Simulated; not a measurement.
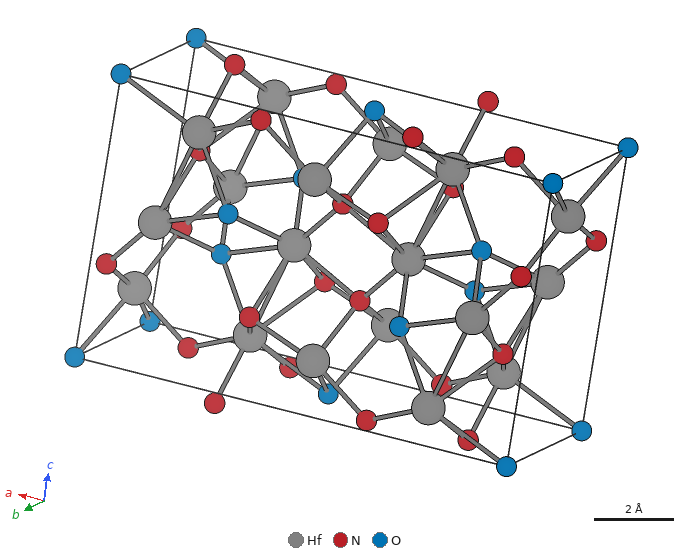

Drawn in the ball-and-stick manner and seen from a general direction. The frame is the conventional unit cell; atoms at its boundary are shown with their periodic copies.

Hf2N2O, space group C2/m (No. 12), a = 13.64 Å, b = 3.25 Å, c = 8.15 Å, α = 90.00°, β = 100.35°, γ = 90.00°.

The calculation used DFT, PBE0, plane waves, PAW, with plane-wave cutoff 420 eV, k-points about 0.50 Å⁻¹ apart, no spin polarisation.

What is the electronic character?

An insulator at this level, with a gap of 3.82 eV, indirect; the smallest direct gap is 4.11 eV.

Which way would the volume go on relaxing?

The computed pressure is 0.0 GPa, close to zero.

Provenance: a structure listed in the Materials Project. Earlier steps of the study, as a rule a relaxation of our own, may have changed the cell and positions, so they can lie some per cent off the listed ones. It was run through an electronic-structure code as a DFT input.

The PBE0 single point behind this (15 atoms in its input) took 2.1 min of wall time on one NVIDIA H100 GPU, with 2 threads of AMD EPYC 7R13 (Zen 3). The host was shared, so the time is rough. The program was a development build.
